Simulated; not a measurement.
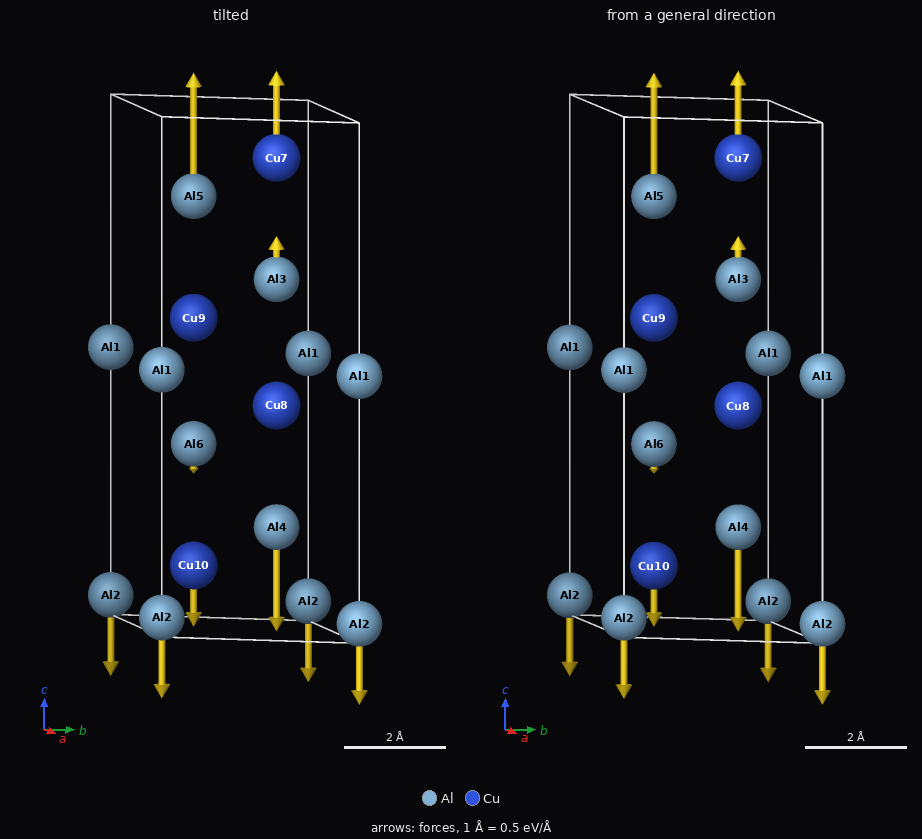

Crystal structure, spheres-only style, seen slightly off an axis and from a general direction. Lines trace the edges of the simulation cell. The arrows are the computed forces on the atoms.

System: Al₃Cu₂. Run with DFT PBEsol, scalar-relativistic, plane waves, PAW and these settings: a cutoff energy of 420 eV, the zone sampled with 13×13×5 points, Gaussian smearing of 0.15 eV, no spin polarisation.

Judging by the arrows, is the geometry relaxed?

No. The atoms still feel forces of up to about 1 eV/Å, far above a usual threshold of 0.01 to 0.03 eV/Å.

Which atom carries the strongest force?

Al5, about 1 eV/Å.

Starting structure: a structure listed in the Materials Project. The crystal was then opened or pressed together across a cut. A calculation with the program used it as input.

The PBEsol single point behind this (10 atoms in its input) took 21 s (wall time) on 2 threads of Intel Xeon 6975P-C (Granite Rapids), with a peak memory of 0.81 GiB. The host was shared with other jobs. The program was a development build.
